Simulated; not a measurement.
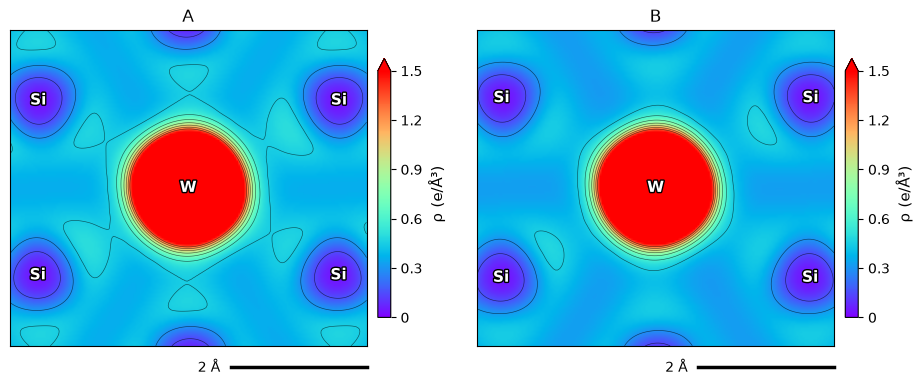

Si$_{2}$W. The valence charge density (pseudo) of two cells that differ in size, on the (001) plane of each (indices in the axes of the calculation cell), at one length scale and on one colour scale; one has 12.7 and the other 13.7 Å³ an atom.

Level of theory: Kohn-Sham DFT of a periodic cell, r2SCAN, built-in PAW.

Core electrons are frozen (PAW), and the valence fields are smoothed inside the atomic spheres.

The larger cell:

```xyz
3
Lattice="-1.6175 1.6175 3.9409 1.6175 -1.6175 3.9409 1.6175 1.6175 -3.9409" Properties=species:S:1:pos:R:3 pbc="T T T"
W     0.0000    0.0000    0.0000
Si    0.0000    0.0000    5.2437
Si    0.0000    0.0000    2.6380
```

The smaller cell: a = 4.434 Å, b = 4.434 Å, c = 4.434 Å, α = 138.42°, β = 138.42°, γ = 60.27°.

> Which is the denser cell? Describe the effect of the change.

Panel A is the smaller cell, by 8 % in volume. From the larger cell to the smaller, Si–W goes from 2.63 to 2.56 Å, and the density at its midpoint from 0.42 to 0.46 e/Å³; the pressure goes from −6 to 15 GPa.

Of two timed runs behind this (r2SCAN single point; inputs of 3 atoms), the shorter took 10 s of wall time and the longer 12 s, on 2 threads of Intel Xeon at 2.7 GHz. The hosts were shared, so the times are rough. The program was a development build.
